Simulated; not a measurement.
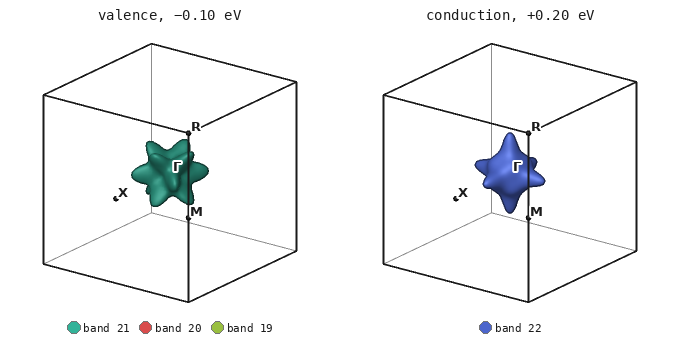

Si$_{7}$Ge (P-43m): constant-energy surfaces at both band edges (energies from each edge).

Computed with DFT PBE, scalar-relativistic, plane waves, PAW; levels and slopes on a dense k mesh at the converged density. No spin polarisation. The levels come from a k mesh of 20×20×20 points. Unrelaxed database geometry. The cell comes from a database of computed structures, not from a measurement.

Masses come from a second pass at points close to the extrema; at the energies drawn a band may no longer be parabolic.

### Is the gap direct or indirect, and how large does the calculation make it?

The gap is direct, 0.40 eV at this level of theory (semilocal functionals give gaps that are too small, and can reorder valleys that lie close).

### Give the valleys and their effective masses.

Valence band (extrema up to 0.10 eV from the edge): one maximum at Γ, three bands meeting there, with masses of 0.14 and 0.27 mₑ among them, each the same along x, y and z. Band 21 forms the valence edge; band 20 meets it there and band 19 meets it there.
Conduction band (extrema up to 0.20 eV from the edge): one minimum at Γ, mass 0.29 mₑ in all directions. Band 22 forms the conduction edge.

Where one band's surface lies inside another's, the outer one hides all or part of it.

Spin-orbit coupling, left out here, can split bands that meet at an edge and change their masses.

The run behind this (8 atoms in its input) took 56 s of wall time on 2 threads of Intel Xeon Platinum 8259CL (Skylake/Cascade Lake), with a peak memory of 0.89 GiB. Command: `dft run input.yaml --threads 2 --pin off --max-ram 5120MiB --backend cpu --events-out ev --progress --plain --runs-dir out`. The host was shared with other jobs. The program was a development build.
